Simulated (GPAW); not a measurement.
System: SnO, space group Pmn2_1 (No. 31), 4 atoms in the cell.

```
Sn O
1.0
     3.35500    0.00000    0.00000
     0.00000    5.67410    0.00000
     0.00000    0.00000    4.22197
Sn O
2 2
Direct
  0.50000 0.76809 0.01314
  0.00000 0.23191 0.51314
  0.50000 0.10875 0.23686
  0.00000 0.89125 0.73686
```

Computed with GPAW: r2SCAN, GPAW PAW data sets (gpaw-data 1.2.1), no spin polarisation, no spin-orbit coupling, 5×3×4 k mesh, 800 eV cutoff, Fermi-Dirac smearing of 0.05 eV.

Predict the main features of the band structure. The path is Γ–X–S–Y–Γ–Z–U–R–T–Z|Y–T|U–X|S–R.

A semiconductor. The gap along this path is 1.70 eV and indirect, from the valence-band top at Γ to the conduction-band bottom between Z and U; the smallest direct gap is 2.33 eV, between Z and U. The top valence level at Γ is a single band, not degenerate (spin aside). The top valence band spans 1.8 eV and the lowest conduction band 2.3 eV. The direct gaps are 3.49 eV at S, 4.83 eV at Y and 3.10 eV at U.

The PAW data sets were made with another functional. LDA, GGA and most meta-GGA functionals understate gaps. The cell is at −3 GPa in this functional. The usual form of SnO is litharge (tetragonal). In reduced coordinates of the cell that was run, X is (−0.5, 0, 0), S is (−0.5, 0, −0.5), Y is (0, 0, −0.5), Z is (0, −0.5, 0), U is (−0.5, −0.5, 0), R is (−0.5, −0.5, −0.5) and T is (0, −0.5, −0.5).

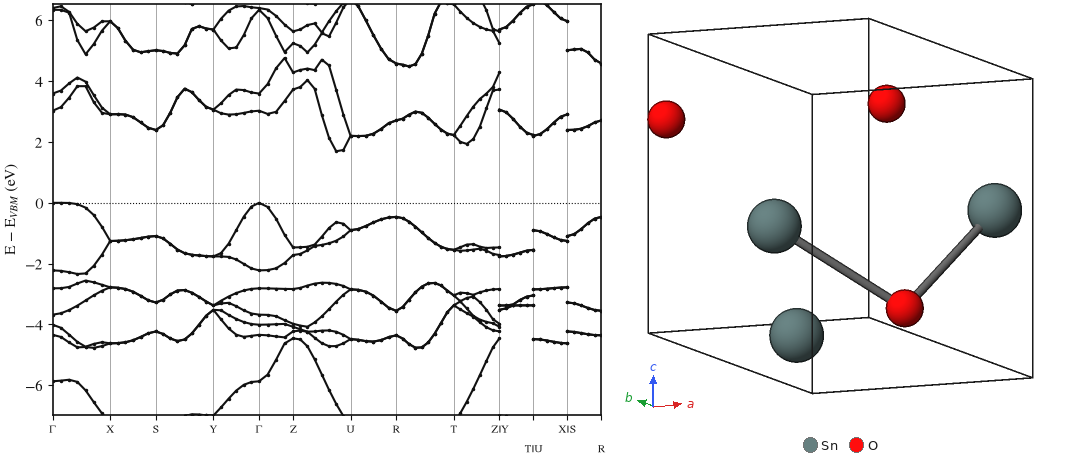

Band structure, beside the structure. Energies are counted from the top of the valence band.

Run time: the r2SCAN band structure behind this (4 atoms in its input) took 11 min of wall time on one thread of Arm Neoverse V1. The host was shared with other jobs.
